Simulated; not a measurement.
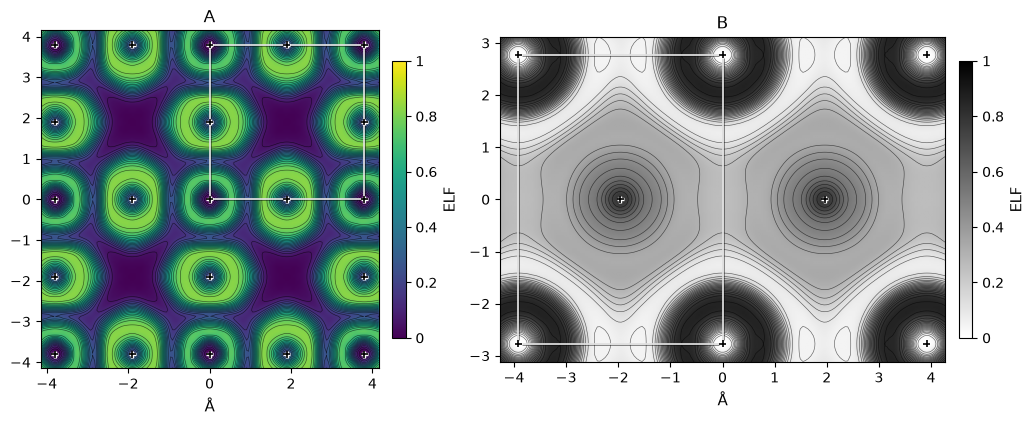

The ELF of 2 systems, each on a plane through atoms (crosses mark nuclei in the plane).

Theory: DFT PBEsol, scalar-relativistic, plane waves, PAW.

System 1: WO3, the (001) plane of the conventional cell. Space group Pm-3m; a structure from a database of computed crystals, not necessarily the ambient phase.

```cif
data_structure
_symmetry_space_group_name_H-M 'P 1'
_symmetry_Int_Tables_number 1
_cell_length_a 3.7996
_cell_length_b 3.7996
_cell_length_c 3.7996
_cell_angle_alpha 90.000
_cell_angle_beta 90.000
_cell_angle_gamma 90.000
_cell_volume 54.85
loop_
_atom_site_label
_atom_site_type_symbol
_atom_site_fract_x
_atom_site_fract_y
_atom_site_fract_z
_atom_site_occupancy
W1 W 0.00000 0.00000 0.00000 1
O1 O 0.00000 0.00000 0.50000 1
O2 O 0.00000 0.50000 0.00000 1
O3 O 0.50000 0.00000 0.00000 1
```

System 2: SrHg, the (11̄0) plane of the conventional cell. Space group Pm-3m.

```cif
data_structure
_symmetry_space_group_name_H-M 'P 1'
_symmetry_Int_Tables_number 1
_cell_length_a 3.9211
_cell_length_b 3.9211
_cell_length_c 3.9211
_cell_angle_alpha 90.000
_cell_angle_beta 90.000
_cell_angle_gamma 90.000
_cell_volume 60.29
loop_
_atom_site_label
_atom_site_type_symbol
_atom_site_fract_x
_atom_site_fract_y
_atom_site_fract_z
_atom_site_occupancy
Sr1 Sr 0.50000 0.50000 0.50000 1
Hg1 Hg 0.00000 0.00000 0.00000 1
```

Q: Match each panel to its system.

A: Panel A is system 1, WO3: the plane holds W and O. W–O (1.90 Å): the ELF peaks at about 0.80 in the valence shell of O, 0.6 Å from its nucleus, and drops to about 0.25 between the two atoms. Panel B is system 2, SrHg: the plane holds Sr and Hg. Sr–Hg (3.40 Å): the ELF is about 0.15 at the midpoint (no shared electron pair shows on this line).

Cost: of two timed runs behind this (PBEsol cell relaxation; inputs of 2 to 4 atoms), the shorter took 7.7 s of wall time and the longer 15 s, on one thread of AMD EPYC 9R45 (Zen 5) or Arm Neoverse V2. Launch command: `dft run input.yaml --threads 1 --pin off --max-ram 2560MiB --backend cpu --events-out ev --progress --plain --runs-dir out`. The hosts were shared, so the times are rough. The program was a development build.
